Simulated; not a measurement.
System: zincblende AlAs, space group F-43m (No. 216), 2 atoms in the primitive cell, relaxed with r2SCAN; unstrained, cubic a = 5.678 Å. The cell is sheared in the xy plane (engineering strain), and the atoms are relaxed again with r2SCAN. Points keep the names of the unstrained cell; those that the strain makes unlike carry their directions on the cubic axes x, y, z. Method: r2SCAN, built-in PAW set, no spin polarisation, no spin-orbit coupling, 8×8×8 k mesh, 500 eV cutoff.

At 0 % the lowest conduction levels at the points plotted lie 1.81 eV (X [001]), 1.81 eV (X [100]/[010]) and 2.63 eV (Γ) above the valence top at Γ.

**How does each level move from 0 % to +3.73 %?**

X [001] falls by 0.24 eV, X [100]/[010] falls by 0.16 eV and Γ falls by 0.22 eV. Unstrained, the X points are equivalent. At +3.73 % the lowest conduction level is 1.57 eV at X [001] and 1.65 eV at X [100]/[010] above the valence top, a splitting of 0.08 eV, or 21 meV for each 1 % of strain on average.

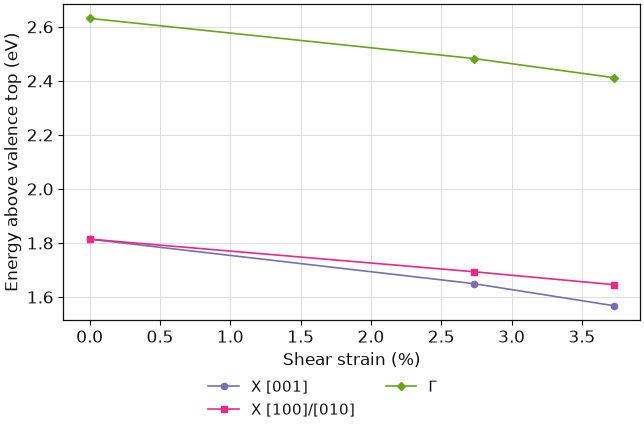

Lowest conduction level at each named k point, counted from the valence-band top at Γ.

| strain | X [001] (eV) | X [100]/[010] (eV) | Γ (eV) |
| --- | --- | --- | --- |
| 0 % | 1.81 | 1.81 | 2.63 |
| +2.73 % | 1.65 | 1.69 | 2.48 |
| +3.73 % | 1.57 | 1.65 | 2.41 |

The strain splits the threefold valence top at Γ, and levels count from its highest part. Spin-orbit coupling is left out, which matters for As. The PAW data sets were made with another functional. LDA, GGA and most meta-GGA functionals understate gaps. The usual form of AlAs is zincblende.

Timing: 3 timed runs behind this (r2SCAN single point; inputs of 2 atoms) took 1.9 to 7.5 s of wall time each, on 4 threads of Arm Neoverse N1 or Arm Neoverse V1. Launch command: `dft run input.yaml --threads 4 --pin off --max-ram 5529MiB --backend cpu --events-out ev --progress --plain --runs-dir out`. The hosts were shared, and the program was a development build.
